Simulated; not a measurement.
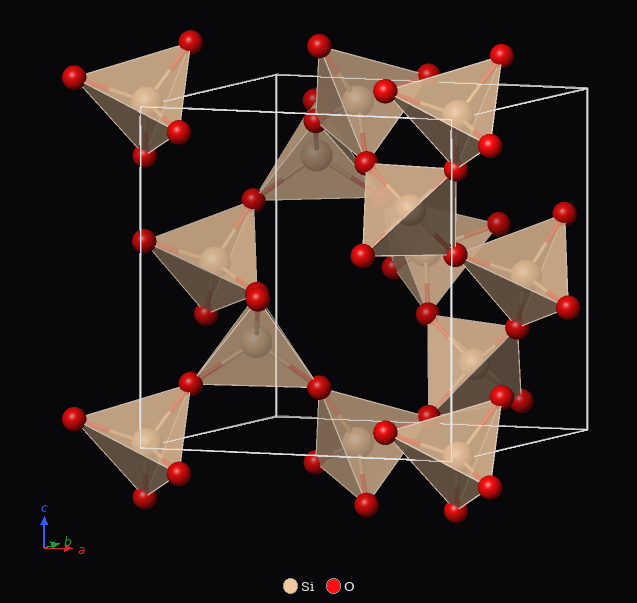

Structure drawing (polyhedral), viewed from a general direction. The parallelepiped is the conventional unit cell. Some neighbours outside the box are added. Cell: a = 6.999 Å, b = 7.065 Å, c = 7.088 Å, α = 90.00°, β = 90.00°, γ = 90.00°.

Write a short crystallographic description.

- Its composition is SiO2.
- It belongs to space group P2_12_12_1 (No. 19) and has a primitive orthorhombic lattice.
- Content of the cell: 8 Si, 16 O (Z = 8).
- The polyhedra are SiO4 tetrahedra; they share corners.
- Around each Si lie four O in a tetrahedral arrangement at about 1.6 Å. The neighbours of O are two Si in a bent arrangement at about 1.6 Å.
- The bonds build a three-dimensional framework.

The structure was taken from a structure as deposited in the Crystallography Open Database. The geometry comes from a coarse first relaxation with DFT LDA, scalar-relativistic, plane waves, PAW.

Time and hardware: the LDA cell relaxation behind this (24 atoms in its input) took 8.6 min (wall time) on 4 threads of Intel Xeon at 2.5 GHz (Skylake/Cascade Lake), with a peak memory of 1.3 GiB. The host was shared, so the time is rough. The program was a development build.
